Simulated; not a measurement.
The cell of MgBr$_{2}$ in space group P-3m1. Origin of the cell: a calculation's input that goes back to an entry of the Crystallography Open Database (an earlier step may have relaxed or displaced it).

```
Mg Br
1.0
     3.82723    0.00000    0.00000
    -1.91361    3.31448    0.00000
     0.00000    0.00000    6.27047
Mg Br
1 2
Direct
  0.00000 0.00000 0.00000
  0.33333 0.66667 0.23920
  0.66667 0.33333 0.76080
```

> Take as void every point where the procrystal density (the sum of the densities of spherically averaged neutral Hartree-Fock atoms) is below 0.007 e/bohr³. What do the voids look like?

The voids take about 22 % of the cell (18 Å³ of 79.5 Å³) and are bounded by about 40 Å² of surface per cell. Where they connect, they form a two-dimensional network in layers parallel to (001).

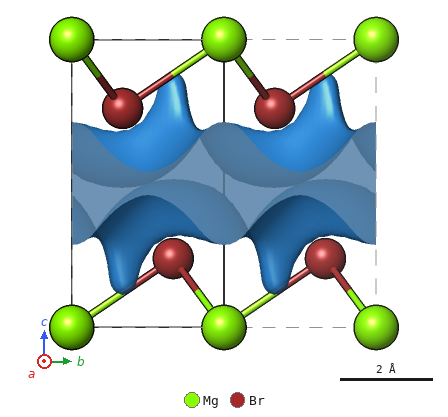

The voids drawn in 2×2×1 cells, view along the a axis. Pale faces close the region where the drawn box cuts it.

The HSE06 single point behind this (3 atoms in its input) took 16 s (wall time) on 4 threads (processor not recorded). Command: `dft run input.yaml --threads 4 --pin off --max-ram 3686MiB --backend cpu --events-out ev --progress --plain --runs-dir out`. The program was a development build.
